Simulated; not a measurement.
**TiS2: stress in a strained cell**

Aim: deform TiS2 (zz strain of +1 %) and compute stress, forces and field gradients with LAPW, PAW and all-electron datasets made for the crystal.

Method: DFT LDA, scalar-relativistic.

### 1 The system as given

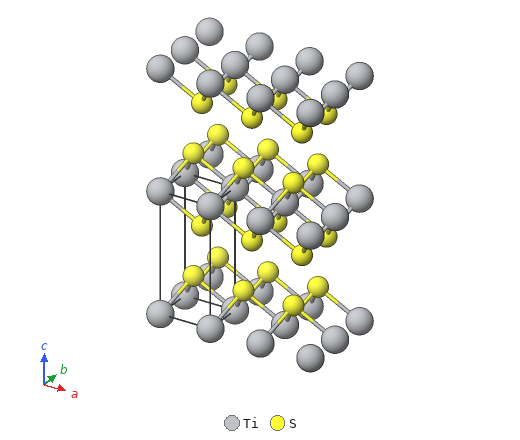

The starting structure, seen slightly off an axis (titanium light grey, sulfur yellow). 3×2×2 cells are drawn. Atoms on the faces are drawn again on the opposite ones.

Coordinates:

```cif
data_structure
_symmetry_space_group_name_H-M 'P-3m1'
_symmetry_Int_Tables_number 164
_cell_length_a 3.4120
_cell_length_b 3.4120
_cell_length_c 5.6950
_cell_angle_alpha 90.000
_cell_angle_beta 90.000
_cell_angle_gamma 120.000
_cell_volume 57.42
loop_
_atom_site_label
_atom_site_type_symbol
_atom_site_symmetry_multiplicity
_atom_site_Wyckoff_symbol
_atom_site_fract_x
_atom_site_fract_y
_atom_site_fract_z
_atom_site_occupancy
Ti1 Ti 1 a 0.00000 0.00000 0.00000 1
S1 S 2 d 0.33333 0.66667 0.25000 1
```

The file gives the conventional cell by its symmetry; the runs use the cell typed in the input.

Atoms are numbered in the order of the input: Ti1, S2, S3.

### 2 The deformed structure

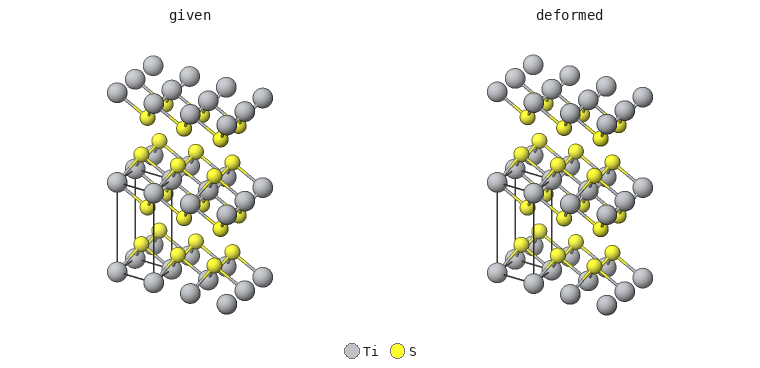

Given and deformed, at one scale.

Space group P-3m1 before, P-3m1 after.

### 3 Full-potential LAPW

input.yaml reads:

```yaml
crystal:
  lattice:
    - [3.4120005726, 0.0, 0.0]
    - [-1.7060002863, 2.9548791736, 0.0]
    - [0.0, 0.0, 5.75195]
  atoms:
    - { symbol: Ti, position: [0.0, 0.0, 0.0] }
    - { symbol: S, position: [0.3333333333, 0.6666666667, 0.25] }
    - { symbol: S, position: [0.6666666667, 0.3333333333, 0.75] }
kpoints:
  mp_grid: { grid: [12, 12, 7] }
  band_path:
    path:
      - [0.0, 0.0, 0.0]
      - [0.5, 0.0, 0.0]
      - [0.3333333333, 0.3333333333, 0.0]
      - [0.0, 0.0, 0.0]
      - [0.0, 0.0, 0.5]
      - [0.5, 0.0, 0.5]
      - [0.3333333333, 0.3333333333, 0.5]
      - [0.0, 0.0, 0.5]
      - [0.5, 0.0, 0.5]
    npoints: 5
scf:
  occupations: { method: fermi_dirac, width: 0.05 }
hamiltonian:
  xc: lda
  pseudopotentials: { kind: all_electron, lapw: { basis_error: 0.001 } }
output:
  forces: true
  stress: true
  eigenvalues: true
```

Started as:

```
$ dft run input.yaml --threads 1 --pin off --max-ram 4096MiB --backend cpu --events-out ev --progress --plain --runs-dir out
```

What it wrote, shortened:

```text
LAPW: plane waves up to 8.079 Å⁻¹, error target 1.0e-3 eV per atom; small_component_spin mean_spin; S in spheres of 1.094 Å, 14 of its electrons in bands, Dirac shells []; Ti in spheres of 1.345 Å, 12 of its electrons in bands, Dirac shells []
[...]
Pseudopotentials: kind: all_electron
Pseudopotential: Ti, LAPW, valence charge 12, Koelling and Harmon's equation, gaussian nucleus
Pseudopotential: S, LAPW, valence charge 14, Koelling and Harmon's equation, gaussian nucleus
Functional definition: SPW92
[...]
Crystal: 3 atoms, lattice volume = 57.991 Å³
Basis set: ecut = 248.67450503873764 eV, 549 PW (Γ), exchange–correlation at level 2
Bands: 24, of which v1, the nominal top of the filled ones, is band 20 counted from 1 (19 counted from 0)
Symmetry: 12 space group operations
Space group: P-3m1 (ITA 164), of the structure as read, at distance tolerance 3.9e-5 Å
k-points: 112 of 1008
[...]
SCF iter   1: F=—  HF=-44849.365504 eV  |F-HF|=—  |Δ(HF+E_count)|=         —  Δρ=4.74e-2  dr2=1.66e0  ethr=4.15e-3  ⟨swp⟩=2.0  Hψ=19403  notcnv=0
[...]
the basis was enlarged: its passes take 162.5 KiB over the memory plan, 1 of 1 planned eigensolver slots
[...]
SCF iter   9: F=-44848.537039 eV  HF=-44848.537039 eV  |F-HF|=3.40e-8  |Δ(HF+E_count)|=   9.95e-8  Δρ=3.36e-6  dr2=1.46e-8  ethr=9.35e-10  ⟨swp⟩=2.0  Hψ=7661  notcnv=0
[...]
NSCF: frozen V_eff on 41 k-points
SCF converged after 9 iterations
Free energy (F): -44848.537039 eV
[...]
E sigma→0 (E₀):  -44848.534915 eV
Entropy (-TS):   -0.004247 eV (-1.416 meV/atom)
Fermi energy:    8.087462 eV
[...]
--- Forces (eV/Å), atoms counted from 1 ---
  atom   1  Ti     0.00000000     0.00000000     0.00000000
  atom   2  S     -0.00000000     0.00000000    -0.59413229
  atom   3  S      0.00000000    -0.00000000     0.59413229
[...]
--- Stress (GPa, compression-positive) ---
       -7.281698       0.000000      -0.000000
        0.000000      -7.281698      -0.000000
       -0.000000      -0.000000      -6.664786
  P = ⅓ Tr σ = -7.0761 GPa (-70.761 kbar)
--- Band table (eV; the first three rows and the last of 112) ---
  k-point 0: bands = ["-195.9981", "-195.9981", "-141.6989", "-141.6989", "-141.6989", "-141.6989", "-141.6897", "-141.6897", "-48.8872", "-25.4278", "-25.3853", "-25.3853", "-5.5134", "-3.8713", "2.8062", "5.4511", "5.4511", "8.0793", "8.2549", "8.2549", "8.5856", "8.5856", "8.9318", "11.5509"]
[...]
```

It took 49 s on 1 thread of Arm Neoverse V1, shared host; peak memory 0.54 GiB.

Read from it: pressure -7.08 GPa; no gap; largest force 0.594 eV/Å.

### 4 PAW with frozen cores

input.yaml reads:

```yaml
crystal:
  lattice:
    - [3.4120005726, 0.0, 0.0]
    - [-1.7060002863, 2.9548791736, 0.0]
    - [0.0, 0.0, 5.75195]
  atoms:
    - { symbol: Ti, position: [0.0, 0.0, 0.0] }
    - { symbol: S, position: [0.3333333333, 0.6666666667, 0.25] }
    - { symbol: S, position: [0.6666666667, 0.3333333333, 0.75] }
kpoints:
  mp_grid: { grid: [12, 12, 7] }
scf:
  occupations: { method: fermi_dirac, width: 0.05 }
hamiltonian:
  xc: lda
  pseudopotentials: { kind: paw }
output:
  forces: true
  stress: true
  eigenvalues: true
  efg: { contact_densities: true }
  write_density: true
  write_potential: true
  elf: true
  volumetric_format: npy
```

Started as:

```
$ dft run input.yaml --threads 1 --pin off --max-ram 4096MiB --backend cpu --events-out ev --progress --plain --runs-dir out
```

What it wrote, shortened:

```text
[...]
Pseudopotentials: kind: paw
Pseudopotential: Ti, paw, valence charge 12, recommended cutoff 420 eV (normal)
Pseudopotential: S, paw, valence charge 6, recommended cutoff 420 eV (normal)
[... 1 set-up line as earlier in the session ...]
[...]
Crystal: 3 atoms, lattice volume = 57.991 Å³
Basis set: ecut = 420 eV, 1135 PW (Γ)
Bands: 16, of which v1, the nominal top of the filled ones, is band 12 counted from 1 (11 counted from 0)
[... 2 set-up lines as earlier in the session ...]
k-points: 112 of 1008
[...]
SCF iter   1: F=—  HF=-4193.392641 eV  |F-HF|=—  |Δ(HF+E_count)|=         —  Δρ=7.10e-3  dr2=4.61e-2  ethr=1.77e-3  ⟨swp⟩=5.1  Hψ=9630  notcnv=0
[...]
SCF iter   6: F=-4193.386313 eV  HF=-4193.386313 eV  |F-HF|=3.78e-8  |Δ(HF+E_count)|=   3.80e-7  Δρ=8.21e-6  dr2=8.21e-8  ethr=4.17e-10  ⟨swp⟩=6.9  Hψ=11227  notcnv=0
[...]
--- Stress (GPa, compression-positive) ---
       -7.306733       0.000000       0.000000
        0.000000      -7.306733      -0.000000
        0.000000       0.000000      -6.692409
  P = ⅓ Tr σ = -7.1020 GPa (-71.020 kbar)
--- PAW observables at the nuclei: V_zz in 10²¹ V/m², potentials from the cell's mean, atoms counted from 1 ---
  atom   1  Ti V_zz =    -2.236028   η = 0.0000   by run symmetry: allowed
            electrostatic potential = -2524.770041 V   contact ρ = 56420.277041 e/Å³
  atom   2  S  V_zz =    -1.155021   η = 0.0000   by run symmetry: allowed
            electrostatic potential = -1633.776552 V   contact ρ = 19606.821064 e/Å³
  atom   3  S  V_zz =    -1.155021   η = 0.0000   by run symmetry: allowed
            electrostatic potential = -1633.776552 V   contact ρ = 19606.821064 e/Å³
--- Band table (eV; the first three rows and the last of 112) ---
  k-point 0: bands = ["-49.6111", "-26.1470", "-26.1053", "-26.1053", "-6.2289", "-4.5860", "2.0938", "4.7377", "4.7377", "7.3664", "7.5416", "7.5416", "7.8711", "7.8711", "8.2177", "10.8363"]
[...]
```

Wall time 9.3 s (1 thread of Arm Neoverse V1, shared host); peak memory 0.41 GiB.

Read from it: pressure -7.10 GPa; no gap; largest force 0.597 eV/Å; Vzz Ti1 -2.24 (η = 0.00), S2 -1.16 (η = 0.00) (10²¹ V/m²).

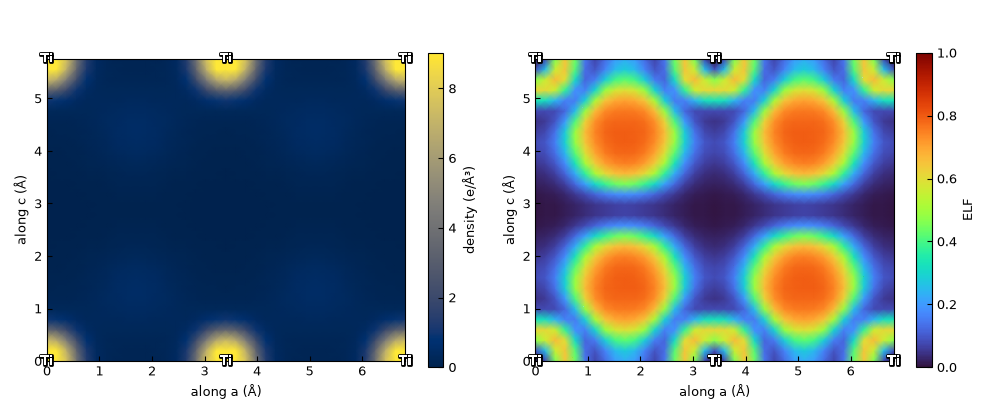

Density (left) and ELF (right) in a lattice plane of the grid's cell (edges 3.41 and 5.75 Å, at 0.000 of the third edge), which holds Ti. Only atoms in the plane are labelled; the density scale stops at 9.02 e/Å³. Both are smooth fields of the valence electrons: close to the nuclei they are not physical.

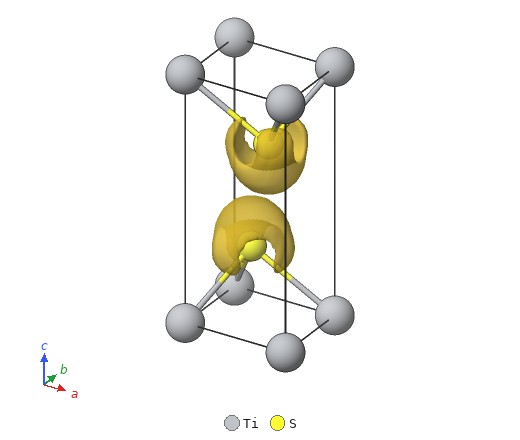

Surface of ELF = 0.85, drawn in one cell.

Outside the cores ELF peaks at 0.92 beside S, off the lines to its neighbours, 0.9 Å from S.

### 5 All-electron PAW on datasets made for the crystal

input.yaml: that of step 4 with these lines changed.

```diff
@@ -15,3 +15,3 @@
   xc: lda
-  pseudopotentials: { kind: paw }
+  pseudopotentials: { kind: all_electron, datasets: crystal }
 output:
@@ -21,5 +21 @@
   efg: { contact_densities: true }
-  write_density: true
-  write_potential: true
-  elf: true
-  volumetric_format: npy
```

Started as:

```
$ dft run input.yaml --threads 1 --pin off --max-ram 4096MiB --backend cpu --events-out ev --progress --plain --runs-dir out
```

What it wrote, shortened:

```text
[...]
[... 1 set-up line as earlier in the session ...]
Pseudopotential: Ti, paw, valence charge 12, recommended cutoff 300 eV (normal), Koelling and Harmon's equation, gaussian nucleus
Pseudopotential: S, paw, valence charge 6, recommended cutoff 300 eV (normal), Koelling and Harmon's equation, gaussian nucleus
[... 1 set-up line as earlier in the session ...]
[...]
Crystal: 3 atoms, lattice volume = 57.991 Å³
Basis set: ecut = 300 eV, 701 PW (Γ)
Bands: 12, of which v1, the nominal top of the filled ones, is band 8 counted from 1 (7 counted from 0)
[... 2 set-up lines as earlier in the session ...]
k-points: 112 of 1008
[...]
SCF iter   1: F=—  HF=-44849.438427 eV  |F-HF|=—  |Δ(HF+E_count)|=         —  Δρ=7.19e-2  dr2=3.71e0  ethr=2.13e-2  ⟨swp⟩=2.0  Hψ=7526  notcnv=0
[...]
--- Stress (GPa, compression-positive) ---
       -7.284079       0.000000       0.000000
        0.000000      -7.284079      -0.000000
       -0.000000      -0.000000      -6.666108
  P = ⅓ Tr σ = -7.0781 GPa (-70.781 kbar)
  It holds what live shells' own plane waves past their cutoff add
--- PAW observables at the nuclei: V_zz in 10²¹ V/m², potentials from the cell's mean, atoms counted from 1 ---
  atom   1  Ti V_zz =    -2.223950   η = 0.0000   by run symmetry: allowed
            electrostatic potential = -2521.672153 V   contact ρ = 56466.849272 e/Å³
  atom   2  S  V_zz =    -1.158447   η = 0.0000   by run symmetry: allowed
            electrostatic potential = -1630.512669 V   contact ρ = 19624.595504 e/Å³
  atom   3  S  V_zz =    -1.158447   η = 0.0000   by run symmetry: allowed
            electrostatic potential = -1630.512669 V   contact ρ = 19624.595504 e/Å³
--- Band table (eV; the first three rows and the last of 112) ---
  k-point 0: bands = ["-5.5133", "-3.8713", "2.8062", "5.4511", "5.4511", "8.0793", "8.2550", "8.2550", "8.5855", "8.5855", "8.9317"]
[...]
```

Wall time 24 s (1 thread of Arm Neoverse V1, shared host); peak memory 0.71 GiB.

Read from it: pressure -7.08 GPa; no gap; largest force 0.594 eV/Å; Vzz Ti1 -2.22 (η = 0.00), S2 -1.16 (η = 0.00) (10²¹ V/m²).

### 6 Stress and forces compared

Stress (GPa, compression positive):

```csv
method,xx,yy,zz,yz,xz,xy
LAPW,-7.28,-7.28,-6.66,0.00,0.00,0.00
PAW,-7.31,-7.31,-6.69,0.00,0.00,0.00
crystal datasets,-7.28,-7.28,-6.67,0.00,0.00,0.00
```

Forces (eV/Å):

| atom | LAPW x | LAPW y | LAPW z | PAW x | PAW y | PAW z | crystal datasets x | crystal datasets y | crystal datasets z |
| --- | --- | --- | --- | --- | --- | --- | --- | --- | --- |
| Ti1 | 0.000 | 0.000 | 0.000 | 0.000 | 0.000 | 0.000 | 0.000 | 0.000 | 0.000 |
| S2 | 0.000 | 0.000 | -0.594 | 0.000 | 0.000 | -0.597 | 0.000 | 0.000 | -0.594 |
| S3 | 0.000 | 0.000 | 0.594 | 0.000 | 0.000 | 0.597 | 0.000 | 0.000 | 0.594 |

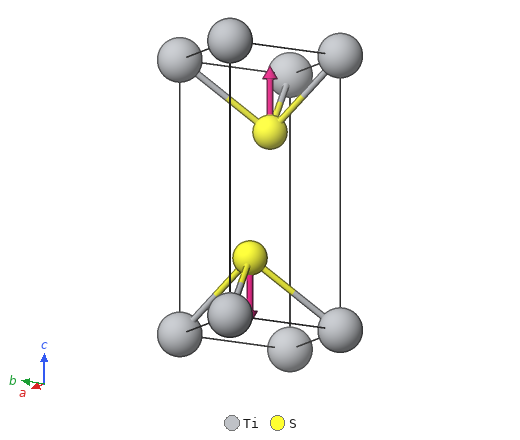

Forces of the LAPW run as arrows; the longest is 0.594 eV/Å.

```
          method  pressure (GPa)  largest force (eV/Å)  Vzz Ti1 (10²¹ V/m²)  Vzz S2 (10²¹ V/m²)  SCF cycles, all passes
            LAPW           -7.08                 0.594                    –                   –                       9
             PAW           -7.10                 0.597                -2.24               -1.16                       6
crystal datasets           -7.08                 0.594                -2.22               -1.16                      13
```

### 7 Summary of results

| quantity | value |
| --- | --- |
| pressure | LAPW -7.08, PAW -7.10, crystal datasets -7.08 GPa |
| largest shear or deviatoric stress (LAPW) | 0.41 GPa |

The largest part of the stress beyond the pressure is 0.41 GPa in size, in the zz component; the atoms are carried along and not relaxed. No run of the undeformed cell stands beside it, so the pressure holds what the given cell had before the change. PAW: stress within 0.03 GPa of LAPW, forces within 2 meV/Å. Crystal datasets: stress within 0.01 GPa of LAPW, forces within 1 meV/Å.
